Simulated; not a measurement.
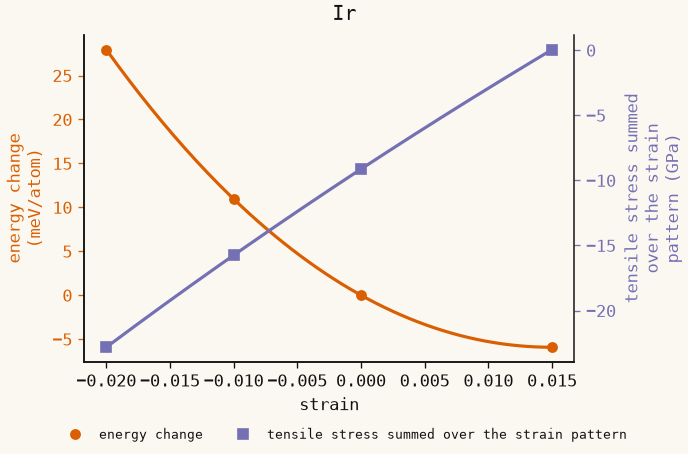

Caption: Energy change and tensile stress summed over the strain pattern against strain for Ir, space group Fm-3m (No. 225).

The energy falls towards positive values, so the start isn't a stationary minimum along this path. The energy change falls from 27.95 meV/atom at strain −0.020 to −5.92 meV/atom at 0.015. The tensile stress summed over the strain pattern rises from −22.8 GPa at strain −0.020 to 0.0 GPa at 0.015.

Computed with an electronic-structure code: homogeneous strain of a crystal along one Voigt pattern with engineering shear, fractional coordinates fixed, by plane-wave density functional theory with PAW datasets, free energies less that of the undisturbed cell; scalar-relativistic. Level: PBE, no spin polarisation.

- wave cutoff: 420 eV
- k mesh: 22×22×22
- occupations: Gaussian
- smearing width: 0.15 eV
- k shift: (0, 0, 0) (mesh steps)
- start: as given
- strain pattern: (0, 1, 0, 0, 0, 0) (xx yy zz yz xz xy with engineering shear)

The given structure:
```xyz
1
Lattice="0.0000 1.9197 1.9197 1.9197 0.0000 1.9197 1.9197 1.9197 0.0000" Properties=species:S:1:pos:R:3 pbc="T T T"
Ir    0.0000    0.0000    0.0000
```

Keep in mind: reference crystal is not relaxed.

Cost: 4 of the runs behind this (PBE single point) took 5.1 to 12 s of wall time each, on one thread of Intel Xeon Platinum 8259CL (Skylake/Cascade Lake), where recorded. Launch command of the longest: `dft run input.yaml --threads 1 --pin off --max-ram 1228MiB --backend cpu --events-out ev --progress --plain --runs-dir out`. Some hosts were shared, and the program was a development build.
